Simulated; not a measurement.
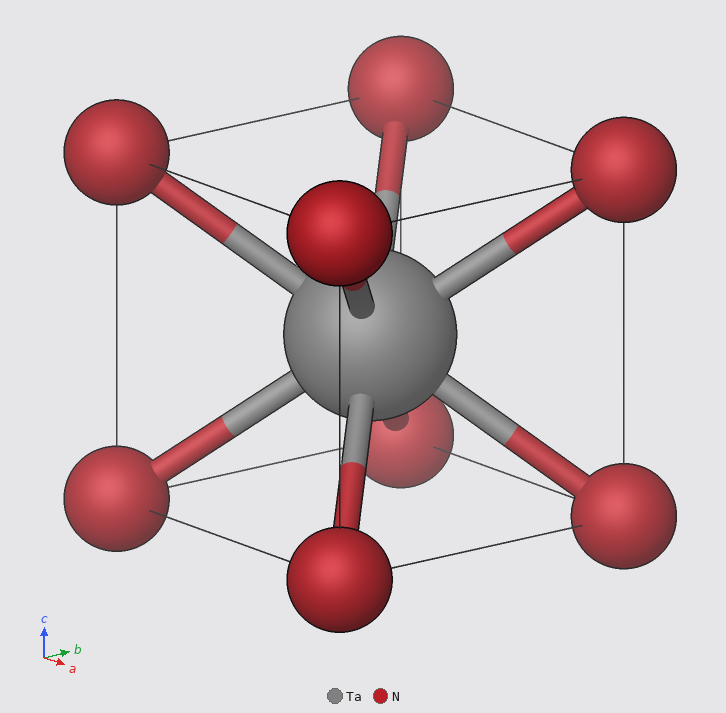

An orthographic ball-and-stick view of the structure, from a general direction. The edges of the conventional unit cell are marked.

The material is TaN. It is primitive cubic, space group Pm-3m (No. 221). This arrangement goes by the name caesium chloride (CsCl, B2) type. In the cell are 1 Ta, 1 N, which makes 1 formula unit. The Ta atoms are each bonded to eight N and six Ta. N bonds to eight Ta in a cubic arrangement. The bonds build a three-dimensional framework.

The model was built from a structure as deposited in the Crystallography Open Database. The cell was then strained or its atoms displaced on purpose. It was run through an electronic-structure code as a DFT input.

A run of the PBE single point behind this needed 3.7 s of wall time on one thread of Intel Xeon Platinum 8488C (Sapphire Rapids). Shared host; development build.
